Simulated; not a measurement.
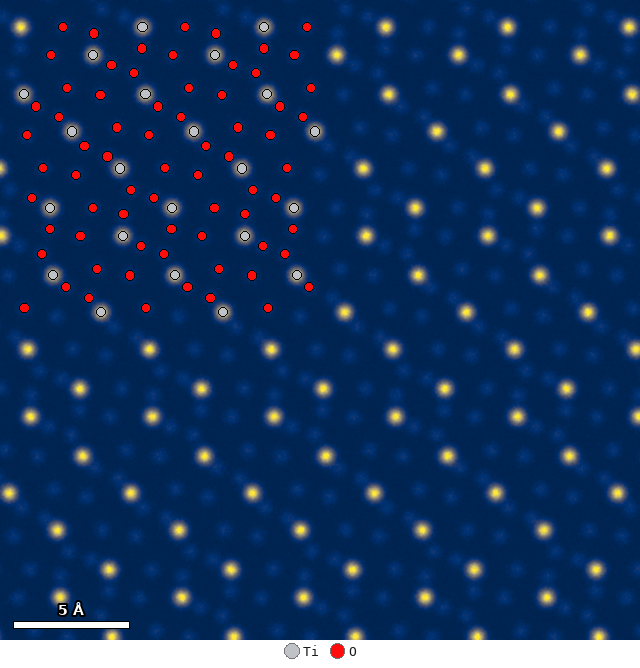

HAADF-like image of Ti$_{5}$O$_{9}$ (P-1, No. 2) along [010]. Simulated incoherent Z contrast: every atom adds Z^1.7 spread by a probe of 0.50 Å full width; channelling and multiple scattering are left out. Shot noise was added. Structure: the geometry relaxed with DFT PBE, scalar-relativistic, plane waves, PAW.

Coloured dots in one corner mark the columns of the model.

Interpret the image.

Answer. The columns repeat on an oblique net of 5.31 × 8.00 Å with an angle of 99° (plane group p2). The brightest columns hold 2 Ti per repeat. The O columns make no clear peak of their own: they are too faint or too near a brighter column. The shortest distance between visible columns is 2.47 Å in projection (between Ti columns). Along the beam the structure repeats every 7.17 Å (by the cell; the image doesn't show it).

The PBE cell relaxation behind this (28 atoms in its input) needed 37 min of wall time on 8 threads of Arm Neoverse V1. The host was shared with other jobs. The program was a development build.
